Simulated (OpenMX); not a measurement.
# A series of single points on NbRu

System: NbRu (Pm-3m, 2 atoms in the cell).
Method: Kohn-Sham DFT of a periodic cell, PBE, OpenMX 2013 PBE set, no spin polarisation (OpenMX 3.8.5).

The 7 runs differ only in the geometry, by an even scaling of the cell at fixed fractional positions. The structure derives from an entry of the Crystallography Open Database.

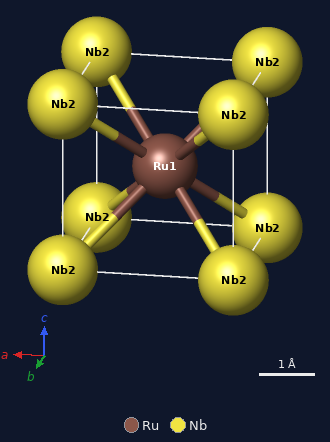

Figure 1. The structure of run 4 (ball-and-stick view of the cell of the calculation, seen at an oblique angle; atoms are numbered from 1 in the order of the input).

### Input of run 4
```
System.CurrrentDirectory             ./
System.Name                          NbRu
DATA.PATH                            ./DFT_DATA13
level.of.stdout                      1
level.of.fileout                     1
Species.Number                       2
<Definition.of.Atomic.Species
  Ru  Ru7.0-s3p2d2           Ru_PBE13
  Nb  Nb7.0-s3p2d2           Nb_PBE13
Definition.of.Atomic.Species>

Atoms.Number                         2
Atoms.SpeciesAndCoordinates.Unit     FRAC
<Atoms.SpeciesAndCoordinates
    1  Ru    0.5000000000    0.5000000000    0.5000000000   7.000  7.000
    2  Nb    0.0000000000    0.0000000000    0.0000000000   6.500  6.500
Atoms.SpeciesAndCoordinates>

Atoms.UnitVectors.Unit               Ang
<Atoms.UnitVectors
     3.1840000000    0.0000000000    0.0000000000
     0.0000000000    3.1840000000    0.0000000000
     0.0000000000    0.0000000000    3.1840000000
Atoms.UnitVectors>

scf.XcType                           GGA-PBE
scf.SpinPolarization                 off
scf.ElectronicTemperature            580.226
scf.energycutoff                     350.0
scf.maxIter                          100
scf.EigenvalueSolver                 band
scf.Kgrid                            9 9 9
scf.Mixing.Type                      rmm-diisk
scf.Init.Mixing.Weight               0.05
scf.Min.Mixing.Weight                0.001
scf.Max.Mixing.Weight                0.3
scf.Mixing.History                   25
scf.Mixing.StartPulay                8
scf.criterion                        1.0e-8
scf.stress.tensor                    on
MD.Type                              nomd
```

Command:
```bash
openmx NbRu.dat -nt 1 > NbRu.std
```

Run 6 has the same physical settings and fractional positions; its lattice vectors (Å) are:
```
   3.225900    0.000000    0.000000
   0.000000    3.225900    0.000000
   0.000000    0.000000    3.225900
```

### Results, with one run withheld

```tsv
run	volume per atom (Å³)	free energy per atom, from the lowest run given (meV)
1	15.171	64.28
2	15.494	30.73
3	15.817	9.88
4	16.139	0.00
5	16.462	0.23
6	16.785	?
7	17.108	27.07
```

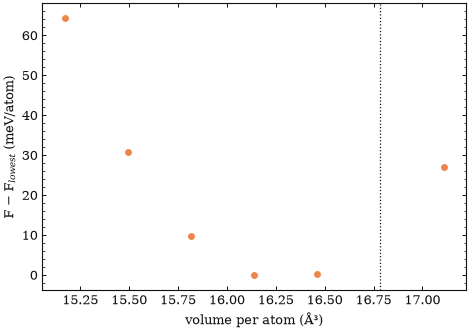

Figure 2. Free energy per atom of the runs given; the dotted line marks run 6.

Estimate the energy of run 6 from the others.

A cubic polynomial in V^(−2/3) (the Birch–Murnaghan form), fitted to the 6 runs given, misses them by at most 0.08 meV per atom. With x = V^(−2/3) − 0.15742 Å⁻², it reads F = 2.6511 + 4112.6 x + 1.1387e+06 x² + 1.0632e+06 x³ (meV per atom). At run 6 it gives 9.57 meV per atom, and the run itself gives 9.73. The fit has its minimum at 16.291 Å³ per atom, where V d²F/dV² gives 240 GPa: the bulk modulus at this level, since symmetry fixes the shape and the positions.

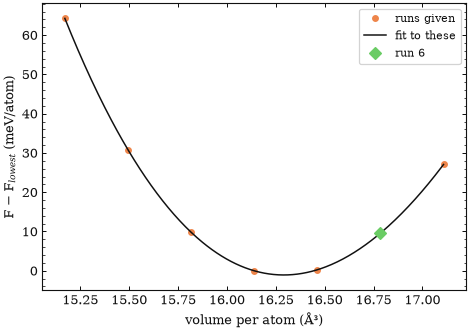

Figure 3. The fit and the withheld run.

### Some lines of the output (run 6)
```
[...]
  Cell_Volume =    226.542153109934 (Bohr^3)
        Total energy (Hartree) at MD = 1
   kloop=0
   kloop=1
   kloop=364
```

Notes: With a small basis of atomic orbitals these values can differ much from converged plane-wave results.

Run times: 7 timed runs behind this (PBE single point; inputs of 2 atoms) took 77 to 93 s of wall time each (median 86 s), on one thread of Arm Neoverse V2. The hosts were shared with other jobs.
